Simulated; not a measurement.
System: TiCd, space group P4/nmm (No. 129).

The given structure:
```cif
data_structure
_symmetry_space_group_name_H-M 'P 1'
_symmetry_Int_Tables_number 1
_cell_length_a 2.8573
_cell_length_b 2.8573
_cell_length_c 8.9084
_cell_angle_alpha 90.000
_cell_angle_beta 90.000
_cell_angle_gamma 90.000
_cell_volume 72.73
loop_
_atom_site_label
_atom_site_type_symbol
_atom_site_fract_x
_atom_site_fract_y
_atom_site_fract_z
_atom_site_occupancy
Ti1 Ti 0.00000 0.50000 0.60969 1
Ti2 Ti 0.50000 0.00000 0.39031 1
Cd1 Cd 0.00000 0.50000 0.13343 1
Cd2 Cd 0.50000 0.00000 0.86657 1
```

Computed with an electronic-structure code: third-order Birch-Murnaghan fit to density functional energies at scaled volumes of the given relaxed cell, shape and atoms relaxed at each volume (as far as symmetry leaves them free); energies count from the fitted minimum; plane waves with PAW datasets, Γ-centred k mesh. Level: PBEsol, no spin polarisation.

```
       setting     value
   wave cutoff    420 eV
        k mesh   14×14×6
   occupations  Gaussian
smearing width    0.1 eV
```

Describe the result: the energy above the minimum and pressure against volume. The volume takes the values 16.001, 16.546, 17.092, 17.637, 18.183, 18.728, 19.274, 20.001 Å³/atom.

A third-order Birch–Murnaghan fit gives V0 = 18.19 Å³/atom, B0 = 93.7 GPa and B′ = 5.1. The energy above the minimum is 100.0 meV/atom at volume 16.001 Å³/atom and 43.4 meV/atom at 20.001 Å³/atom; the lowest computed point is at volume 18.183 Å³/atom (0.0 meV/atom), in a single well. The pressure falls from 16.65 GPa at volume 16.001 Å³/atom to −7.00 GPa at 20.001 Å³/atom, and changes sign near 18.19 Å³/atom. The solid is metallic at every point.

```csv
volume (Å³/atom),energy above the minimum (meV/atom),pressure (GPa)
16.001,100.0,16.65
16.546,52.7,11.33
17.092,22.0,6.87
17.637,5.2,3.13
18.183,0.0,0.01
18.728,4.4,-2.58
19.274,16.8,-4.72
20.001,43.4,-7.00
```

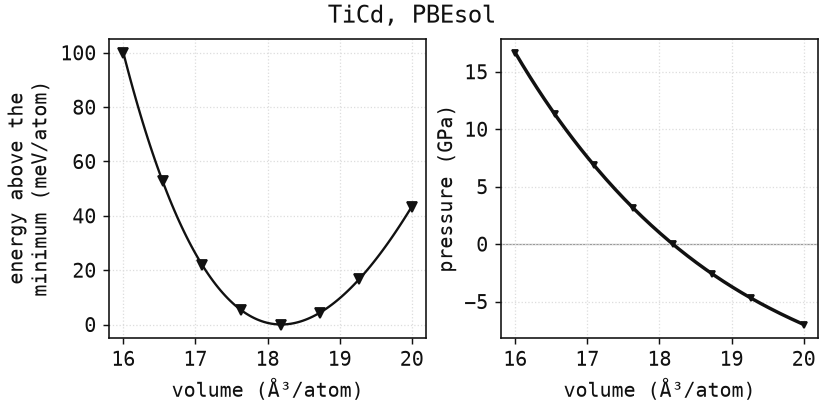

Wall-clock times with 4 atoms in the input, where recorded: PBEsol fixed-volume relaxation (7 runs), 90 s to 2.2 min each; PBEsol cell relaxation, 2.2 min. They ran on one thread of Arm Neoverse V1. Launch command of the longest: `dft run input.yaml --threads 1 --pin off --max-ram 2560MiB --backend cpu --events-out ev --progress --plain --runs-dir out`. The times give a sense of scale, and aren't a controlled comparison. The hosts were shared with other jobs. The program was a development build.
